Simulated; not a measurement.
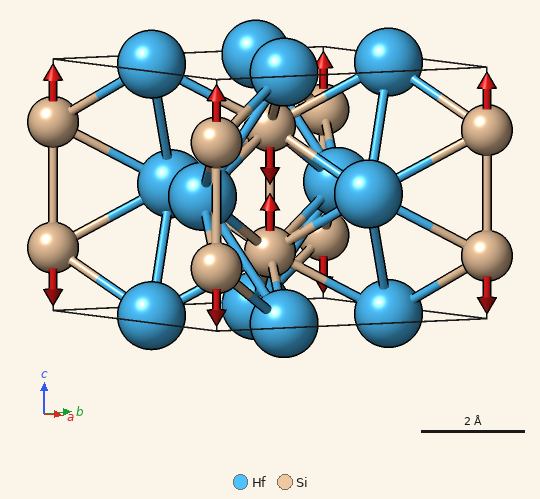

Normal modes of solid Hf₂Si relaxed at 25 GPa, space group I4/mcm (No. 140), at the zone centre. The optical levels lie at 130 (×2), 131 (×2), 150, 159, 167, 180, 183, 315, 409 (×2), 415 (×2), 447 cm⁻¹. One mode is drawn. The red arrows give the relative displacements of the atoms. Style: ball-and-stick. Shown: the conventional cell (2 times the calculation's cell), from a free direction. Lengths and directions refer to the drawn axes.

Computed with DFT LDA, scalar-relativistic, plane waves, PAW. Settings: plane-wave cutoff 420 eV; k-point mesh 10 × 10 × 10; occupations fermi dirac; smearing width 0.15 eV; target pressure 25 GPa; no spin polarisation.

The frequencies depend somewhat on the k-mesh and the smearing.

Question: To which level does it belong?

Answer: The level at 447 cm⁻¹. This is the A₂g mode, the highest optical level, silent by symmetry (neither infrared- nor Raman-active). Atoms of one kind move against one another, with no net shift of any sublattice; it stretches short Si–Si bonds (2.46 Å); the kinetic energy is shared as Si 93 %, Hf 7 %.

The LDA phonon run behind this took 25 min of wall time on 2 threads of virtual AMD Turin (Zen 5), with a peak memory of 3.5 GiB. Launch command: `dft run input.yaml --threads 2 --pin off --max-ram 6144MiB --backend cpu --events-out ev --progress --plain --runs-dir out`. The host was shared with other jobs. The program was a development build.
